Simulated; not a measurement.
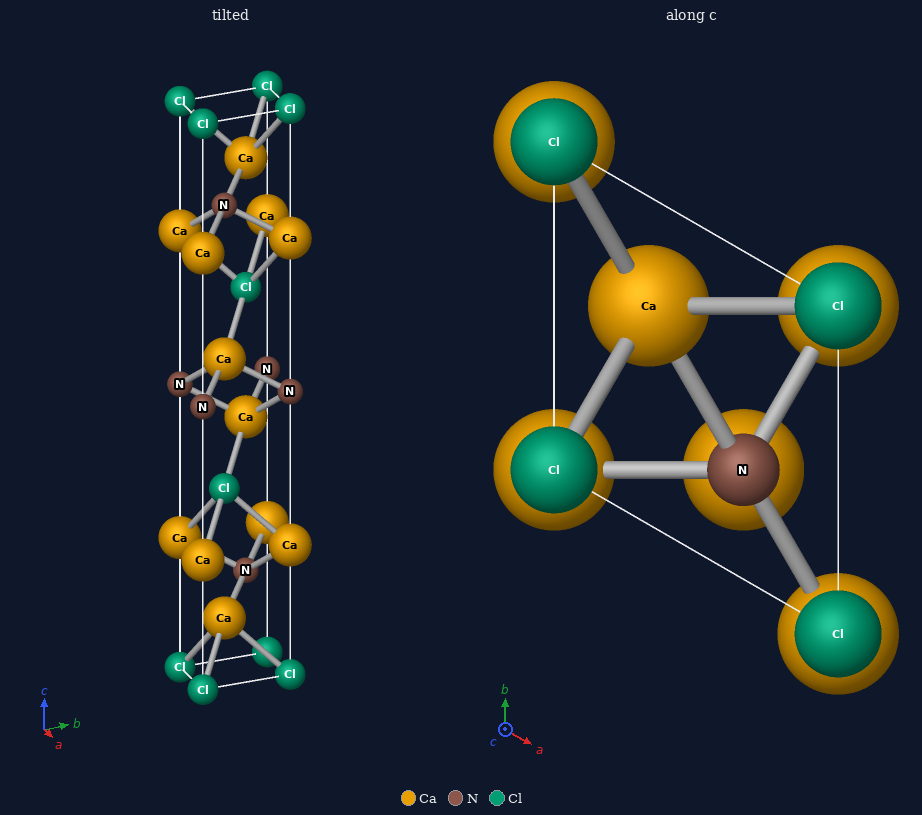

View slightly off an axis and along the c axis, drawn as a ball-and-stick model. The parallelepiped is the conventional unit cell.

The cell is given by a = 3.658 Å, b = 3.658 Å, c = 18.148 Å, α = 90.00°, β = 90.00°, γ = 120.00°.

Sticks join Ca–Cl up to 3.58 Å, Ca–N up to 3.02 Å (cut-off distances).

**Formula?**

Ca2NCl. The cell holds 6 Ca, 3 N, 3 Cl, counting shared atoms by their share.

**Identify the Bravais lattice.**

Rhombohedral (trigonal R) lattice; the crystal system is trigonal.

**Space group?**

R-3m (No. 166), with Ca on 6c, N on 3b and Cl on 3a.

**How do the bonded atoms link up through the crystal?**

The bonds build a three-dimensional framework.

The structure was taken from a structure listed in the Materials Project. The cell was then strained or its atoms displaced on purpose. It was run through an electronic-structure code as a DFT input.

Time and hardware: the PBEsol single point behind this (4 atoms in its input) took 5.3 s of wall time on one thread (processor not recorded). The program was a development build.
